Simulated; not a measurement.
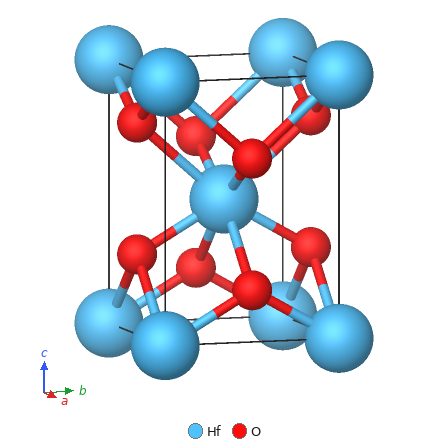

System: HfO₂, space group P4_2/nmc (No. 137). The picture shows the cell.

Structure:
```yaml
crystal:
  lattice:
    - [3.57669, 0.00000, 0.00000]
    - [0.00000, 3.57669, 0.00000]
    - [0.00000, 0.00000, 5.20222]
  atoms:
    - { symbol: Hf, position: [0.50000, 0.50000, 0.50000] }
    - { symbol: Hf, position: [0.00000, 0.00000, 0.00000] }
    - { symbol: O, position: [0.00000, 0.50000, 0.69621] }
    - { symbol: O, position: [0.50000, 0.00000, 0.80379] }
    - { symbol: O, position: [0.50000, 0.00000, 0.30379] }
    - { symbol: O, position: [0.00000, 0.50000, 0.19621] }
```

How it was computed, with an electronic-structure code: Born effective charges by linear response at the zone centre, in units of the proton charge, Cartesian axes of the given cell; DFT, PBE, plane waves, PAW. Level: PBE, no spin polarisation.

```
            setting   value
periodic directions       3
         potentials     PAW
        wave cutoff  420 eV
             k mesh   6×6×4
```

Predict the mean Born effective charge of each atom. The cases: Hf 1; Hf 2; O 1; O 2; O 3; O 4.

Hf 1 and Hf 2 share the largest size, 5.29 e, and the charges add up to 0.00 e. O 1, O 2, O 3 and O 4 are equally anisotropic; for O 1: its diagonal components run from −3.48 to −2.06 e. The Born charge xx, in e, is 5.548 for Hf 1, 5.548 for Hf 2, −3.483 for O 1, −3.483 for O 2, −2.065 for O 3 and −2.065 for O 4. The Born charge zz, in e, is 4.784 for Hf 1, 4.784 for Hf 2, −2.392 for O 1, −2.392 for O 2, −2.392 for O 3 and −2.392 for O 4.

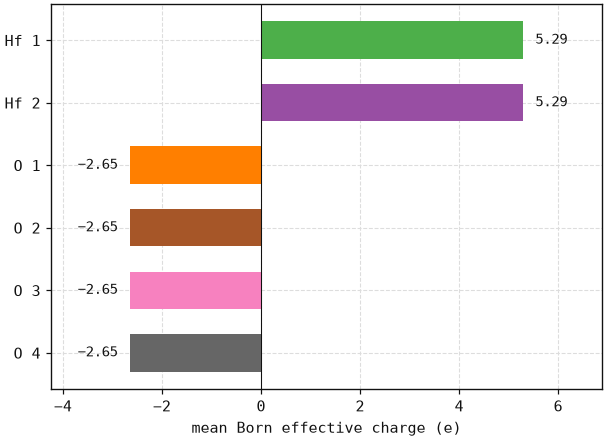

Timing: the run behind this (6 atoms in its input) needed 30 s of wall time on 4 threads of Arm Neoverse V2, with a peak memory of 0.94 GiB. The command was `dft run input.yaml --threads 4 --pin off --max-ram 5529MiB --backend cpu --events-out ev --progress --plain --runs-dir out`. The host was shared with other jobs. The program was a development build.
